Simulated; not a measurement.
## What a change does: single-point calculation on Al2O3

System: Al2O3 (5 atoms in the cell).
Method of the first run: DFT PBEsol, scalar-relativistic, plane waves, PAW, no spin polarisation.

The structure derives from a Materials Project entry. Text and figures count atoms from 1; the logs count them from 0 in places.

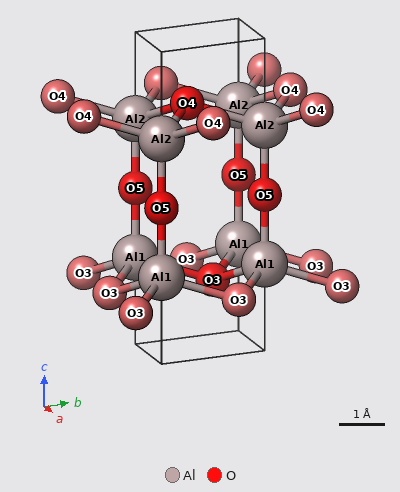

**Figure 1.** The input geometry (ball-and-stick view of the cell of the calculation, seen slightly off an axis; neighbours outside the cell are drawn fainter; atoms are numbered from 1 in the order of the input). Near neighbours in the crystal (not all of them lie inside the picture): Al has 4 O at 1.59 to 1.88 Å; O has 3 Al at 1.88 Å; O has 2 Al at 1.59 Å.

Input, the first run:
```yaml
crystal:
  lattice:
    - [3.1025264353, 0.0, 0.0]
    - [-1.5512632176, 2.6868667089, 0.0]
    - [0.0, 0.0, 7.1650680474]
  atoms:
    - { symbol: Al, position: [0.0, 0.0, 0.277951] }
    - { symbol: Al, position: [0.0, 0.0, 0.722049] }
    - { symbol: O, position: [0.3333333333, 0.6666666667, 0.199454] }
    - { symbol: O, position: [0.6666666667, 0.3333333333, 0.800546] }
    - { symbol: O, position: [0.0, 0.0, 0.5] }
basis:
  ecutwfc: 420
kpoints:
  mp_grid: { grid: [12, 12, 4] }
hamiltonian:
  xc: pbesol
scf:
  occupations: { method: gaussian, width: 0.05 }
output:
  forces: true
  stress: true
  eigenvalues: true
```

Command:
```bash
dft run input.yaml --threads 1 --pin off --max-ram 2560MiB --backend cpu --events-out ev --progress --plain --runs-dir out
```

Hardware: 1 thread of Intel Xeon @ 2.50GHz (Skylake/Cascade Lake), 189 GiB of memory available, shared host.

Output, shortened to warnings, some set-up lines, iterations and results (the first run):
```
Basis set: ecut = 420 eV, 1151 PW (Γ), exchange–correlation on 48×48×96 points (8 copies of the dense FFT grid, shifted against one another)
Symmetry: 12 space group operations
k-points: 69 of 576
Initial density: superposition of atomic densities (neutral atoms: chi_scale 0, normalization atom), corrected by the library's trained network
[...]
SCF iter   1: F=—  HF=-2737.431652 eV  |F-HF|=—  |Δ(HF+E_count)|=         —  Δρ=1.36e-2  dr2=9.20e-2  ethr=1.77e-3  ⟨swp⟩=5.9  Hψ=6894  notcnv=0
SCF iter   2: F=—  HF=-2737.411370 eV  |F-HF|=—  |Δ(HF+E_count)|=   2.03e-2  Δρ=6.87e-3  dr2=1.89e-2  ethr=3.84e-4  ⟨swp⟩=2.4  Hψ=2676  notcnv=0  defer=69
SCF iter   3: F=—  HF=-2737.405891 eV  |F-HF|=—  |Δ(HF+E_count)|=   5.48e-3  Δρ=8.08e-4  dr2=2.26e-4  ethr=7.87e-5  ⟨swp⟩=2.0  Hψ=1998  notcnv=0  defer=69
SCF iter   4: F=—  HF=-2737.405994 eV  |F-HF|=—  |Δ(HF+E_count)|=   1.03e-4  Δρ=3.19e-4  dr2=3.80e-5  ethr=9.43e-7  ⟨swp⟩=2.0  Hψ=1872  notcnv=0
SCF iter   5: F=—  HF=-2737.406600 eV  |F-HF|=—  |Δ(HF+E_count)|=   6.06e-4  Δρ=2.43e-5  dr2=1.61e-7  ethr=1.58e-7  ⟨swp⟩=2.5  Hψ=1785  notcnv=0
SCF iter   6: F=-2737.406600 eV  HF=-2737.406600 eV  |F-HF|=1.23e-9  |Δ(HF+E_count)|=   1.29e-7  Δρ=3.68e-6  dr2=6.59e-9  ethr=4.17e-10  ⟨swp⟩=5.0  Hψ=4855  notcnv=0
SCF 1 converged in 6 iterations: F = -2737.406600 eV  dr2 = 6.59e-9
SCF converged after 6 iterations
Free energy (F): -2737.406600 eV
Harris-Foulkes:  -2737.406600 eV  (|F-HF|=1.23e-9)
Internal energy: -2737.406600 eV  (E = F + TS)
E sigma→0 (E₀):  -2737.406600 eV
Fermi energy:    5.440965 eV
--- Per-component energies (eV) ---
  E_band       = -59.048140
  E_kinetic    = 580.722280
  E_local      = -1314.396831  (includes V_loc(G=0)·N_el)
  E_nonlocal   = 165.408408
  E_hartree    = 483.472143
  E_xc         = -299.011459
  E_vxc        = -340.813921  (∫ρ·V_xc dr)
  E_paw        = -1368.902516  (= ΣΔE_a)
  E_vpaw       = -116.922487  (= ΣTr[D̂ρ^β])
  E_aug_tail   = 0.007508  (compensation charges beyond the density's cutoff)
  E_ewald      = -984.850273
  E_core_change = 0.144142  (= ΣΔE_core)
  E_smearing   = -0.000000  (= −TS)
  E_closure    = 0.000000  (closes the sum)
  Σ components = -2737.406600   (vs F -2737.406600, Δ=0.00e0)
--- Forces (eV/Å), atoms counted from 1 ---
  atom   1  Al    -0.00000000    -0.00000000    -3.41639509
  atom   2  Al     0.00000000     0.00000000     3.41639509
  atom   3  O      0.00000000     0.00000000     0.16545398
  atom   4  O     -0.00000000    -0.00000000    -0.16545398
  atom   5  O     -0.00000000     0.00000000     0.00000000
  max |Σ_I F_I| component: 8.88e-16 eV/Å
--- Stress (GPa, compression-positive) ---
      -13.666594      -0.000000      -0.000000
        0.000000     -13.666594      -0.000000
       -0.000000      -0.000000      28.532679
  P = ⅓ Tr σ = 0.3998 GPa (3.998 kbar)
```

For the second run the input was changed thus:
```diff
-  mp_grid: { grid: [12, 12, 4] }
+  mp_grid: { grid: [6, 6, 2] }
+  mixing: { algorithm: broyden, beta: 0.1 }
```

Predict how the results change.

The free energy of the second run is 0.15 meV per atom higher, which comes mainly from the change of mesh; a solver setting shouldn't move a converged energy. The SCF takes 10 iterations against 6. The irreducible k-points go from 69 to 14. On the same kind of shared host the second run took about 0.39 times as long.

Output, shortened to warnings, some set-up lines, iterations and results (the second run):
```
Basis set: ecut = 420 eV, 1151 PW (Γ), exchange–correlation on 48×48×96 points (8 copies of the dense FFT grid, shifted against one another)
Symmetry: 12 space group operations
k-points: 14 of 72
Initial density: superposition of atomic densities (neutral atoms: chi_scale 0, normalization atom), corrected by the library's trained network
[...]
SCF iter   1: F=—  HF=-2737.431405 eV  |F-HF|=—  |Δ(HF+E_count)|=         —  Δρ=1.36e-2  dr2=9.18e-2  ethr=1.77e-3  ⟨swp⟩=6.0  Hψ=1400  notcnv=0
SCF iter   2: F=—  HF=-2737.418616 eV  |F-HF|=—  |Δ(HF+E_count)|=   1.28e-2  Δρ=9.75e-3  dr2=4.80e-2  ethr=3.82e-4  ⟨swp⟩=1.0  Hψ=350  notcnv=0  κ⁻¹=1.0e0(r=1)
SCF iter   3: F=—  HF=-2737.405617 eV  |F-HF|=—  |Δ(HF+E_count)|=   1.30e-2  Δρ=1.58e-3  dr2=6.75e-4  ethr=2.00e-4  ⟨swp⟩=2.1  Hψ=404  notcnv=0  κ⁻¹=2.6e-4(r=2)
SCF iter   4: F=—  HF=-2737.405654 eV  |F-HF|=—  |Δ(HF+E_count)|=   3.74e-5  Δρ=1.09e-3  dr2=3.91e-4  ethr=2.81e-6  ⟨swp⟩=2.2  Hψ=376  notcnv=0  κ⁻¹=2.4e-4(r=3)
SCF iter   5: F=—  HF=-2737.405790 eV  |F-HF|=—  |Δ(HF+E_count)|=   1.36e-4  Δρ=5.93e-4  dr2=1.09e-4  ethr=1.63e-6  ⟨swp⟩=2.4  Hψ=304  notcnv=0  κ⁻¹=2.1e-5(r=4)
SCF iter   6: F=—  HF=-2737.405866 eV  |F-HF|=—  |Δ(HF+E_count)|=   7.57e-5  Δρ=3.49e-4  dr2=4.64e-5  ethr=4.55e-7  ⟨swp⟩=2.1  Hψ=337  notcnv=0  κ⁻¹=2.8e-6(r=5)
SCF iter   7: F=—  HF=-2737.405857 eV  |F-HF|=—  |Δ(HF+E_count)|=   8.63e-6  Δρ=8.75e-5  dr2=3.59e-6  ethr=1.93e-7  ⟨swp⟩=2.0  Hψ=346  notcnv=0  κ⁻¹=9.4e-7(r=6)
SCF iter   8: F=—  HF=-2737.405858 eV  |F-HF|=—  |Δ(HF+E_count)|=   8.38e-7  Δρ=2.31e-5  dr2=4.53e-7  ethr=1.50e-8  ⟨swp⟩=2.0  Hψ=336  notcnv=0  κ⁻¹=2.8e-9(r=7)
SCF iter   9: F=—  HF=-2737.405858 eV  |F-HF|=—  |Δ(HF+E_count)|=   1.43e-7  Δρ=2.02e-5  dr2=1.90e-7  ethr=4.17e-10  ⟨swp⟩=5.8  Hψ=1009  notcnv=0  κ⁻¹=2.2e-9(r=8)
SCF iter  10: F=-2737.405858 eV  HF=-2737.405858 eV  |F-HF|=2.12e-9  |Δ(HF+E_count)|=   7.29e-8  Δρ=5.09e-6  dr2=6.19e-9  ethr=4.17e-10  ⟨swp⟩=5.0  Hψ=930  notcnv=0
SCF 1 converged in 10 iterations: F = -2737.405858 eV  dr2 = 6.19e-9
SCF converged after 10 iterations
Stability not checked: this state was not tested for a lower state beside it, because the mixer in use, unlike msr1, does not test its closes by its own steps (another_mixer; see scf.mixing.algorithm and scf.lower_state_search)
Free energy (F): -2737.405858 eV
Harris-Foulkes:  -2737.405858 eV  (|F-HF|=2.12e-9)
Internal energy: -2737.405858 eV  (E = F + TS)
E sigma→0 (E₀):  -2737.405858 eV
Fermi energy:    5.441063 eV
--- Per-component energies (eV) ---
  E_band       = -59.040076
  E_kinetic    = 580.731581
  E_local      = -1314.408853  (includes V_loc(G=0)·N_el)
  E_nonlocal   = 165.403606
  E_hartree    = 483.481585
  E_xc         = -299.012655
  E_vxc        = -340.815515  (∫ρ·V_xc dr)
  E_paw        = -1368.902498  (= ΣΔE_a)
  E_vpaw       = -116.922558  (= ΣTr[D̂ρ^β])
  E_aug_tail   = 0.007508  (compensation charges beyond the density's cutoff)
  E_ewald      = -984.850273
  E_core_change = 0.144142  (= ΣΔE_core)
  E_smearing   = -0.000000  (= −TS)
  E_closure    = -0.000000  (closes the sum)
  Σ components = -2737.405858   (vs F -2737.405858, Δ=0.00e0)
--- Forces (eV/Å), atoms counted from 1 ---
  atom   1  Al    -0.00000000    -0.00000000    -3.41570277
  atom   2  Al     0.00000000     0.00000000     3.41570277
  atom   3  O      0.00000000     0.00000000     0.16581086
  atom   4  O     -0.00000000    -0.00000000    -0.16581086
  atom   5  O     -0.00000000     0.00000000     0.00000000
  max |Σ_I F_I| component: 4.63e-17 eV/Å
--- Stress (GPa, compression-positive) ---
      -13.676461       0.000000      -0.000000
        0.000000     -13.676461      -0.000000
       -0.000000      -0.000000      28.521703
  P = ⅓ Tr σ = 0.3896 GPa (3.896 kbar)
```

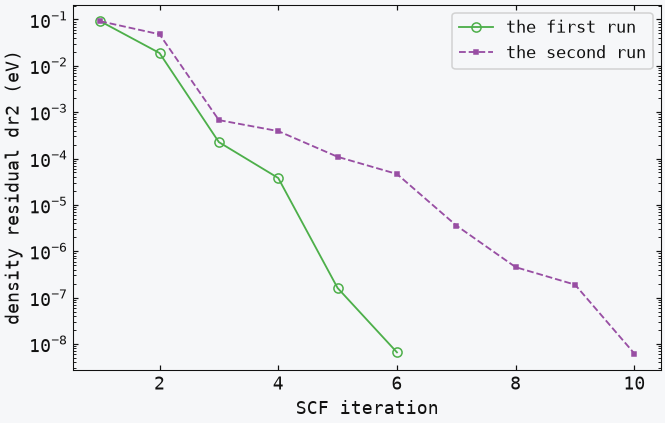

**Figure 2.** Convergence of the two runs: density residual dr2 against the SCF iteration. The first run takes 6 iterations in all, and the second run takes 10.

The two runs side by side:

| quantity | the first run | the second run |
| --- | --- | --- |
| outcome | converged | converged |
| free energy per atom (eV) | −547.4813 | −547.4812 |
| gap on the mesh (eV) | 3.00 | 3.00 |
| pressure (GPa) | 0.40 | 0.39 |
| largest force (eV/Å) | 3.416 | 3.416 |
| SCF iterations | 6 | 10 |
| irreducible k-points | 69 | 14 |
| plane waves at Γ | 1151 | 1151 |
| wall time (shared host) | 7.2 s | 2.8 s |

For the second run: These settings are looser than, or depart from, a standard set-up, so the numbers are not reference values for this system.
